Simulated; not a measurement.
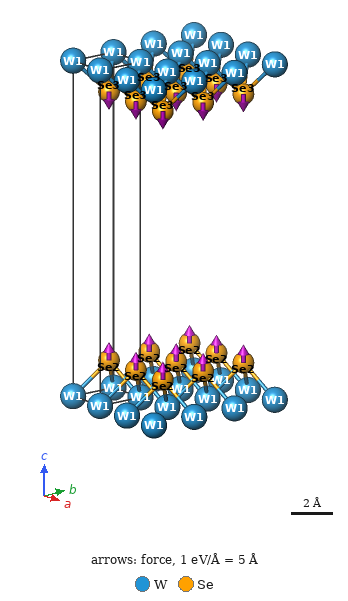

Starting geometry of solid WSe2 (built on the database structure type) with the computed forces as purple arrows. Style: ball-and-stick. Shown: the cell of the calculation, repeated 3 × 3 × 1 with one cell outlined, slightly off an axis.

Level of theory: DFT, PBE-D3(BJ), plane waves, PAW. (plane-wave cutoff 420 eV; k-point mesh 12 × 12 × 2; occupations fermi dirac; smearing width 0.02 eV; no spin polarisation; cell and atoms relaxed; force threshold 0.005 eV/Å)

**What follows when this structure is relaxed?**

It isn't relaxed: the largest force vector, on Se atoms, is 0.18 eV/Å. The atoms end up moving mostly along the starting forces (cosine between the two patterns 1.00). After 24 accepted moves (26 points after the start) the energy has fallen by 75.9 meV per atom. The largest force component goes from 0.18 to 0.0029 eV/Å. The pressure goes from −0.22 to −0.02 GPa. The line search rejected the trial step at point 1 of the run, counted from 0. At 1 point the geometry stayed and the basis and grid were re-selected for the new cell (energy shift of 0.7 meV per atom at most each time). The largest moves relative to the cell, 0.98 Å, are those of Se2 and Se3. Se3 goes along −c. W stays in place. The drawn cell changes as follows: a = b 3.318 → 3.278 Å (−1.2 %), c 16.658 → 7.057 Å (−57.6 %); the volume changes by −58.7 %. The space group stays P-6m2 (No. 187). The run took 2.1 min on 2 threads of Arm Neoverse V2, on a shared host, peak memory 0.47 GiB.
